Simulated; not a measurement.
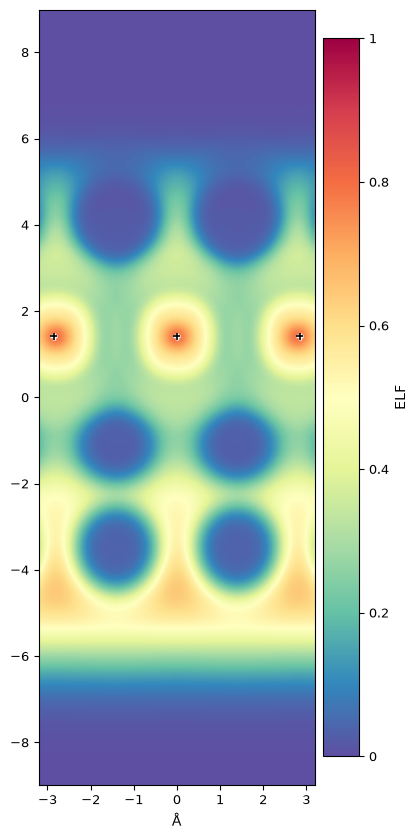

The ELF on a plane through atoms (crosses mark nuclei in the plane).

The calculation used DFT PBE, scalar-relativistic, plane waves, PAW.

Candidates:
A. Hf₃N₂ (slab), a = 3.23 Å, b = 3.23 Å, c = 20.27 Å, α = 90.00°, β = 90.00°, γ = 120.00°. Changed on purpose from its base cell (repeats removed: 1).
B. Na₂Au (slab), a = 5.70 Å, b = 7.36 Å, c = 24.77 Å, α = 90.00°, β = 90.00°, γ = 90.00°. 
C. Tl, a = 3.61 Å, b = 3.61 Å, c = 5.57 Å, α = 90.00°, β = 90.00°, γ = 120.00°. Space group P6₃/mmc.

Which candidate gave the map?

Answer. Candidate B: Na₂Au on the (010) plane of the calculation cell, a cut from vacuum to vacuum, which holds Au. Au–Au (2.85 Å): the ELF is about 0.30 at the midpoint: no shared electron pair shows on this line.

Timing: 3 timed runs behind this (inputs of 2 to 18 atoms) needed 8 s to 5 min of wall time each, on 2 to 4 threads of Arm Neoverse V1. The hosts were shared, and the program was a development build.
